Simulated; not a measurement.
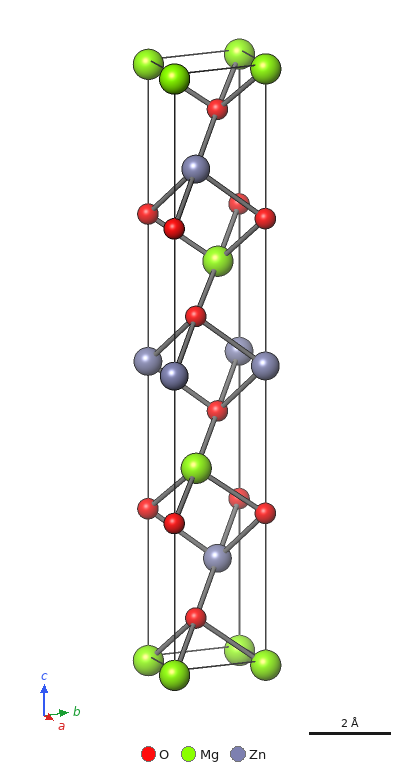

Ball-and-stick representation of a periodic structure, projected slightly off an axis. The drawn cell (a repeat of the simulation cell) is outlined; an atom on or near a face, edge or corner is repeated at each equivalent position.

Cell parameters: a = 3.044 Å, b = 3.044 Å, c = 14.839 Å, α = 90.00°, β = 90.00°, γ = 120.00°.

Bonds shown: Mg–O up to 2.65 Å, O–Zn up to 2.44 Å (cut-off distances).

Question: What ratio of elements does the structure have?

Answer: MgZnO2. The cell holds 3 Mg, 3 Zn, 6 O, counting shared atoms by their share.

Question: Is the bonded network molecular, chain-like, layered or three-dimensional?

Answer: The bonds build a three-dimensional framework.

Question: Name the symmetric structure of which this is a distorted version.

Answer: Strictly the space group is Cm (No. 8, within 0.01 Å). It is a distorted form of a rhombohedral (trigonal R) structure, space group R-3m (No. 166) within 0.25 Å: α-NaFeO₂ type.

It derives from a structure listed in the Materials Project. The cell was then strained or its atoms displaced on purpose. The program was used for an electronic-structure calculation on it.

At this level of theory the cell isn't at rest (stretched, at -6 GPa), so its distances can differ from those at equilibrium, the more so the softer the solid.

The PBEsol single point behind this (4 atoms in its input) needed 50 s on one thread (processor not recorded). The command was `dft run input.yaml --threads 1 --pin off --max-ram 1331MiB --backend cpu --events-out ev --progress --plain --runs-dir out`. The program was a development build.
